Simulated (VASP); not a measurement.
**Geometry relaxation of CoO (part 2 of 5)**

CoO (I4/mmm, 4 atoms in the cell); Kohn-Sham DFT of a periodic cell, revPBE, DFT+U, VASP PAW PBE potentials, recommended, spin-polarised (VASP 6.6.1); cutoff 600 eV, 9×9×7 k-mesh, fermi-dirac of 0.02 eV, collinear spins. The structure derives from an entry of the Crystallography Open Database. It belongs to a series of runs on one base structure; here: volume scaled by 0.8.

Geometry of the input (Å; fractional positions):
```
2.7998  0.0000  0.0000
0.0000  2.7998  0.0000
0.0000  0.0000  3.9124
Co 0.0000  0.0000  0.0000
Co 0.5000  0.5000  0.5000
O  0.0000  0.0000  0.5000
O  0.5000  0.5000  0.0000
```

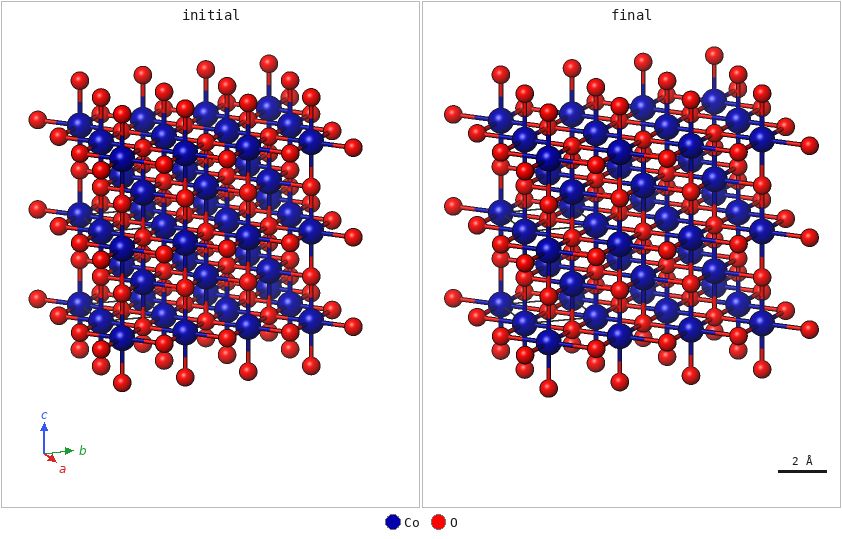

*Before (left) and after (right) the relaxation, at one scale (ball-and-stick view of the cell of the calculation, repeated 2 × 3 × 2, with bonded neighbours outside it, seen slightly off an axis).*

No atom moves by more than 0.005 Å relative to the cell. The volume changes by +30.9 %, with a = b 2.800 → 3.161 Å (+12.9 %), c 3.912 → 4.017 Å (+2.7 %). Among the contacts that change: Co1–O4 1.980 → 2.235 Å, Co1–O3 1.956 → 2.008 Å. The space group stays I4/mmm (No. 139). After 10 geometry steps the energy has fallen by 354 meV per atom. All forces vanish by symmetry, so only the cell relaxes. (Atoms are counted from 1 in the order of the input.)

Parts of OUTCAR
```
PREC = Accurate
   ENCUT = 600
   EDIFF = 1E-7
   ISMEAR = -1
   LREAL = F
   LASPH = T
   NELM = 150
   ISIF = 3
   ISPIN = 2
   LORBIT = 11
   GGA = RE
   IBRION = 2
   NSW = 40
   EDIFFG = -0.01

 ion  position               nearest neighbor table
   1  0.000  0.000  0.000-   3 1.96   3 1.96   4 1.98   4 1.98   4 1.98   4 1.98   2 2.78   2 2.78
                             2 2.78   2 2.78   2 2.78   2 2.78   2 2.78   2 2.78
   2  0.500  0.500  0.500-   4 1.96   4 1.96   3 1.98   3 1.98   3 1.98   3 1.98   1 2.78   1 2.78
                             1 2.78   1 2.78   1 2.78   1 2.78   1 2.78   1 2.78
   3  0.000  0.000  0.500-   1 1.96   1 1.96   2 1.98   2 1.98   2 1.98   2 1.98
   4  0.500  0.500  0.000-   2 1.96   2 1.96   1 1.98   1 1.98   1 1.98   1 1.98

  LATTYP: Found a simple tetragonal cell.
 ALAT       =     2.7998063800
 C/A-ratio  =     1.3973790073

  Lattice vectors:

 A1 = (   2.7998063800,   0.0000000000,   0.0000000000)
 A2 = (   0.0000000000,   2.7998063800,   0.0000000000)
 A3 = (   0.0000000000,   0.0000000000,   3.9123906600)

Analysis of symmetry for initial positions (statically):
=====================================================================
 Subroutine PRICEL returns following result:

  LATTYP: Found a body centered tetragonal cell.
 ALAT       =     2.7998063800
 C/A-ratio  =     1.3973790073

  Lattice vectors:

 A1 = (  -1.3999031900,  -1.3999031900,  -1.9561953300)
 A2 = (   1.3999031900,   1.3999031900,  -1.9561953300)
 A3 = (   1.3999031900,  -1.3999031900,   1.9561953300)

   2 primitive cells build up your supercell.

 Routine SETGRP: Setting up the symmetry group for a
 simple tetragonal supercell.

 Subroutine GETGRP returns: Found 16 space group operations
 (whereof 16 operations were pure point group operations)
 out of a pool of 16 trial point group operations.

The static configuration has the point symmetry D_4h.

Analysis of symmetry for dynamics (positions and initial velocities):
=====================================================================
 Subroutine PRICEL returns following result:

  LATTYP: Found a body centered tetragonal cell.
 ALAT       =     2.7998063800
 C/A-ratio  =     1.3973790073

  Lattice vectors:

 A1 = (  -1.3999031900,  -1.3999031900,  -1.9561953300)
 A2 = (   1.3999031900,   1.3999031900,  -1.9561953300)
 A3 = (   1.3999031900,  -1.3999031900,   1.9561953300)

   2 primitive cells build up your supercell.

 Routine SETGRP: Setting up the symmetry group for a
 simple tetragonal supercell.

 Subroutine GETGRP returns: Found 16 space group operations
 (whereof 16 operations were pure point group operations)
 out of a pool of 16 trial point group operations.

The dynamic configuration has the point symmetry D_4h.

Analysis of structural, dynamic, and magnetic symmetry:
=====================================================================
 Subroutine PRICEL returns:
 Original cell was already a primitive cell.

 Routine SETGRP: Setting up the symmetry group for a
 simple tetragonal supercell.

 Subroutine GETGRP returns: Found 16 space group operations
 (whereof 16 operations were pure point group operations)
 out of a pool of 16 trial point group operations.

The overall configuration has the point symmetry D_4h.

 Subroutine INISYM returns: Found 16 space group operations
 (whereof 16 operations are pure point group operations),
 and found     1 'primitive' translations

----------------------------------------------------------------------------------------

                                     Primitive cell

  volume of cell :      30.6689

  direct lattice vectors                    reciprocal lattice vectors
     2.799806380  0.000000000  0.000000000     0.357167555  0.000000000  0.000000000
     0.000000000  2.799806380  0.000000000     0.000000000  0.357167555  0.000000000
     0.000000000  0.000000000  3.912390660     0.000000000  0.000000000  0.255598197

  length of vectors
     2.799806380  2.799806380  3.912390660     0.357167555  0.357167555  0.255598197

  position of ions in fractional coordinates (direct lattice)
     0.000000000  0.000000000  0.000000000
     0.500000000  0.500000000  0.500000000
     0.000000000  0.000000000  0.500000000
     0.500000000  0.500000000  0.000000000

  ion indices of the primitive-cell ions
   primitive index   ion index
                 1           1
                 2           2
                 3           3
                 4           4

----------------------------------------------------------------------------------------

 KPOINTS: regular mesh

Automatic generation of k-mesh.
 Grid dimensions read from file:
 generate k-points for:    9    9    7

 Generating k-lattice:

  Cartesian coordinates                     Fractional coordinates (reciprocal lattice)
     0.039685284  0.000000000  0.000000000     0.111111111  0.000000000  0.000000000
     0.000000000  0.039685284  0.000000000     0.000000000  0.111111111  0.000000000
     0.000000000  0.000000000  0.036514028     0.000000000  0.000000000  0.142857143

  Length of vectors
     0.039685284  0.039685284  0.036514028

  Shift w.r.t. Gamma in fractional coordinates (k-lattice)
     0.000000000  0.000000000  0.000000000

 Subroutine IBZKPT returns following result:
 ===========================================

 Found     60 irreducible k-points:

 Following reciprocal coordinates:
            Coordinates               Weight
  0.000000  0.000000  0.000000      1.000000
  0.111111  0.000000  0.000000      4.000000
  0.222222  0.000000  0.000000      4.000000
  0.333333  0.000000  0.000000      4.000000
  0.444444  0.000000  0.000000      4.000000
  0.111111  0.111111  0.000000      4.000000
  0.222222  0.111111  0.000000      8.000000
  0.333333  0.111111  0.000000      8.000000
  0.444444  0.111111  0.000000      8.000000
  0.222222  0.222222  0.000000      4.000000
  0.333333  0.222222  0.000000      8.000000
  0.444444  0.222222  0.000000      8.000000
  0.333333  0.333333  0.000000      4.000000
  0.444444  0.333333  0.000000      8.000000
  0.444444  0.444444  0.000000      4.000000
  0.000000  0.000000  0.142857      2.000000
  0.111111  0.000000  0.142857      8.000000
  0.222222  0.000000  0.142857      8.000000
  0.333333  0.000000  0.142857      8.000000
  0.444444  0.000000  0.142857      8.000000
  0.111111  0.111111  0.142857      8.000000
  0.222222  0.111111  0.142857     16.000000
  0.333333  0.111111  0.142857     16.000000
  0.444444  0.111111  0.142857     16.000000
 [... further k-points ...]
   k-points           NKPTS =     60   k-points in BZ     NKDIM =     60   number of bands    NBANDS=     20
   number of dos      NEDOS =    301   number of ions     NIONS =      4
   total plane-waves  NPLWV =  18432
   dimension x,y,z NGX =    24 NGY =   24 NGZ =   32
   dimension x,y,z NGXF=    48 NGYF=   48 NGZF=   64
   ions per type =               2   2
   NGX,Y,Z   is equivalent  to a cutoff of  14.25, 14.25, 13.60 a.u.
   NGXF,Y,Z  is equivalent  to a cutoff of  28.50, 28.50, 27.19 a.u.
 SYSTEM =  unknown system
   PREC   = accura    normal or accurate (medium, high low for compatibility)
   ISTART =      0    job   : 0-new  1-cont  2-samecut
   ICHARG =      2    charge: 1-file 2-atom 10-const
   ISPIN  =      2    spin polarized calculation?
   LNONCOLLINEAR =      F non collinear calculations
   LSORBIT =      F    spin-orbit coupling
   LASPH  =      T    aspherical Exc in radial PAW
   ENCUT  =  600.0 eV  44.10 Ry    6.64 a.u.   5.59  5.59  7.81*2*pi/ulx,y,z
   NELM   =    150;   NELMIN=  2; NELMDL= -5     # of ELM steps
   EDIFF  = 0.1E-06   stopping-criterion for ELM
   LREAL  =      F    real-space projection
   EDIFFG = -.1E-01   stopping-criterion for IOM
   NSW    =     40    number of steps for IOM
   IBRION =      2    ionic relax: 0-MD 1-quasi-New 2-CG
   NFREE  =      1    steps in history (QN), initial steepest desc. (CG)
   ISIF   =      3    stress and relaxation
   ISYM   =      2    0-nonsym 1-usesym 2-fastsym
   POTIM  = 0.5000    time-step for ionic-motion
   TEBEG  =    0.0;   TEEND  =   0.0 temperature during run
   PSTRESS=    0.0 pullay stress
   NELECT =      30.0000    total number of electrons
   NUPDOWN=      -1.0000    fix difference up-down
   EMIN   =  10.00;   EMAX   =-10.00  energy-range for DOS
   EFERMI =   0.00;   METHOD = LEGACY
   ISMEAR =    -1;   SIGMA  =   0.02  broadening in eV -4-tet -1-fermi 0-gaus
   EFERMI_NEDOS =   21; number of points for ismear=-14 and -15
   IALGO  =     38    algorithm
   IMIX   =      4    mixing-type and parameters
     AMIX     =   0.40;   BMIX     =  1.00
     AMIX_MAG =   1.60;   BMIX_MAG =  1.00
  volume/ion in A,a.u.               =       7.67        51.74
  Fermi-wavevector in a.u.,A,eV,Ry     =   1.625109  3.071011 35.932707  2.640979
  Thomas-Fermi vector in A             =   2.718286
   LORBIT       =     11    0 simple, 1 ext, 2 COOP (PROOUT), +10 PAW based schemes
 LDA+U is selected, type is set to LDAUTYPE =  1
   angular momentum for each species LDAUL =     2   -1
   U (eV)           for each species LDAUU =   3.5  0.0
   J (eV)           for each species LDAUJ =   1.0  0.0
   GGA     = RE    functional components
   LHFCALC =     F    Hartree Fock is set to
   AEXX    =    0.0000 exact exchange contribution
   IVDW    =     0    specifies the selected vdW correction
   LEPSILON=     F    determine dielectric tensor
   LRPA    =     F    only Hartree local field effects (RPA)
 conjugate gradient relaxation of ions
 spin polarized calculation
  energy-cutoff  :      600.00
  volume of cell :       30.67
 maximum number of plane-waves:      1039
 NGX is ok and might be reduce to    24
   NGX = 11   NGY = 11   NGZ = 15

--------------------------------------- Ionic step        1  -------------------------------------------

 number of electron      29.9999995 magnetization      -3.4820821

 Free energy of the ion-electron system (eV)
  ---------------------------------------------------
  ext. energy  EPLUGINS =         0.00000000
  ---------------------------------------------------
  free energy    TOTEN  =       -21.25029889 eV

  energy without entropy =      -21.24895662  energy(sigma->0) =      -21.24962776

 E-fermi :  10.9973     XC(G=0): -13.6509     alpha+bet :-17.4266

 val. band max:       10.9919359887   @ k =   0.3333   0.1111   0.2857
 cond. band min:      11.0108164997   @ k =   0.4444   0.0000   0.2857
 fundamental gap:      0.0188805110
 Fermi energy:        10.9972874000

 spin component 1

 k-point     1 :       0.0000    0.0000    0.0000
  band No.  band energies     occupation
      1     -10.8588      1.00000
      2      -8.8692      1.00000
      3       3.0497      1.00000
      4       6.0246      1.00000
      5       6.0246      1.00000
      6       7.5028      1.00000
      7       7.5252      1.00000
      8       7.5625      1.00000
      9       7.5625      1.00000
     10       8.4278      1.00000
     11       8.4279      1.00000
     12       9.7629      1.00000
     13      10.2300      1.00000
     14      10.2301      1.00000
     15      11.7671      0.00000
     16      12.6657      0.00000
     17      12.9645      0.00000
     18      14.4246      0.00000
     19      14.5177      0.00000
     20      20.1451      0.00000

 k-point     2 :       0.1111    0.0000    0.0000
  band No.  band energies     occupation
      1     -10.7365      1.00000
      2      -8.8387      1.00000
      3       3.1120      1.00000
      4       5.2891      1.00000
      5       5.9025      1.00000
      6       6.8041      1.00000
      7       7.0728      1.00000
      8       7.2362      1.00000
      9       8.1097      1.00000
     10       8.4880      1.00000
     11       8.7843      1.00000
     12      10.0760      1.00000
     13      10.1863      1.00000
     14      10.2520      1.00000
     15      12.2158      0.00000
     16      12.8327      0.00000
     17      13.2708      0.00000
     18      14.4693      0.00000
     19      15.0467      0.00000
     20      20.5273      0.00000

 k-point     3 :       0.2222    0.0000    0.0000
  band No.  band energies     occupation
      1     -10.3936      1.00000
      2      -8.7828      1.00000
      3       3.3036      1.00000
      4       4.1332      1.00000
      5       5.4187      1.00000
      6       5.6338      1.00000
      7       6.2988      1.00000
      8       6.5788      1.00000
      9       8.6587      1.00000
     10       8.9641      1.00000
     11       9.2964      1.00000
     12      10.0573      1.00000
     13      10.3014      1.00000
     14      10.6730      1.00000
     15      13.1075      0.00000
     16      13.1982      0.00000
     17      14.0416      0.00000
     18      14.5015      0.00000
     19      16.3333      0.00000
     20      21.4718      0.00000

 k-point     4 :       0.3333    0.0000    0.0000
  band No.  band energies     occupation
      1      -9.9034      1.00000
      2      -8.7969      1.00000
      3       3.2237      1.00000
      4       3.6354      1.00000
      5       4.1024      1.00000
      6       5.3974      1.00000
      7       5.4919      1.00000
      8       5.9680      1.00000
      9       8.9105      1.00000
     10       9.7246      1.00000
     11       9.7294      1.00000
     12       9.8532      1.00000
     13      10.3353      1.00000
     14      11.3220      0.00000
     15      13.3810      0.00000
     16      14.2052      0.00000
     17      14.4309      0.00000
     18      14.9318      0.00000
     19      17.7870      0.00000
     20      21.7255      0.00000

 k-point     5 :       0.4444    0.0000    0.0000
  band No.  band energies     occupation
      1      -9.3875      1.00000
      2      -8.9885      1.00000
      3       2.8583      1.00000
      4       3.1948      1.00000
      5       4.1145      1.00000
      6       4.7485      1.00000
      7       5.3088      1.00000
      8       5.5764      1.00000
      9       9.1824      1.00000
     10       9.6125      1.00000
     11      10.0216      1.00000
     12      10.1996      1.00000
     13      10.3108      1.00000
     14      11.7784      0.00000
     15      13.6024      0.00000
     16      14.3047      0.00000
     17      14.8496      0.00000
     18      15.5344      0.00000
     19      19.1386      0.00000
     20      20.4713      0.00000

 [... the levels of 18 k-points are left out ...]

 k-point    24 :       0.4444    0.1111    0.1429
  band No.  band energies     occupation
      1      -9.2958      1.00000
      2      -8.9541      1.00000
      3       2.5610      1.00000
      4       2.8324      1.00000
      5       4.4631      1.00000
      6       4.9882      1.00000
      7       5.2781      1.00000
      8       5.5713      1.00000
      9       9.0302      1.00000
     10       9.4376      1.00000
     11      10.0993      1.00000
     12      10.2397      1.00000
     13      10.3216      1.00000
     14      11.8256      0.00000
     15      13.9729      0.00000
     16      14.4563      0.00000
     17      14.6749      0.00000
     18      15.2084      0.00000
     19      19.3150      0.00000
     20      20.3123      0.00000

 [... further k-points ...]

 spin component 2

 k-point     1 :       0.0000    0.0000    0.0000
  band No.  band energies     occupation
      1     -10.9619      1.00000
      2      -9.2333      1.00000
      3       3.0006      1.00000
      4       5.0023      1.00000
      5       5.8760      1.00000
      6       5.8760      1.00000
      7       6.0794      1.00000
      8       7.4821      1.00000
      9       7.4821      1.00000
     10       7.5386      1.00000
     11       7.5999      1.00000
     12       7.9149      1.00000
     13       8.0325      1.00000
     14       8.0325      1.00000
     15       8.6826      1.00000
     16       9.7112      1.00000
     17       9.8294      1.00000
     18       9.8294      1.00000
     19      14.2242      0.00000
     20      19.4210      0.00000

 k-point     2 :       0.1111    0.0000    0.0000
  band No.  band energies     occupation
      1     -10.8392      1.00000
      2      -9.1854      1.00000
      3       3.0634      1.00000
      4       4.4389      1.00000
      5       4.9249      1.00000
      6       5.9725      1.00000
      7       6.1172      1.00000
      8       6.4170      1.00000
      9       6.9989      1.00000
     10       7.8645      1.00000
     11       7.9673      1.00000
     12       8.0862      1.00000
     13       8.4706      1.00000
     14       8.4728      1.00000
     15       9.4618      1.00000
     16       9.7910      1.00000
     17       9.8285      1.00000
     18       9.8640      1.00000
     19      14.7693      0.00000
     20      19.8322      0.00000
```

Cost: the revPBE+U cell relaxation behind this (4 atoms in its input) needed 16 min (wall time) on one MPI rank of Intel Xeon Platinum 8259CL (Skylake/Cascade Lake). The host was shared with other jobs, which can slow a run.
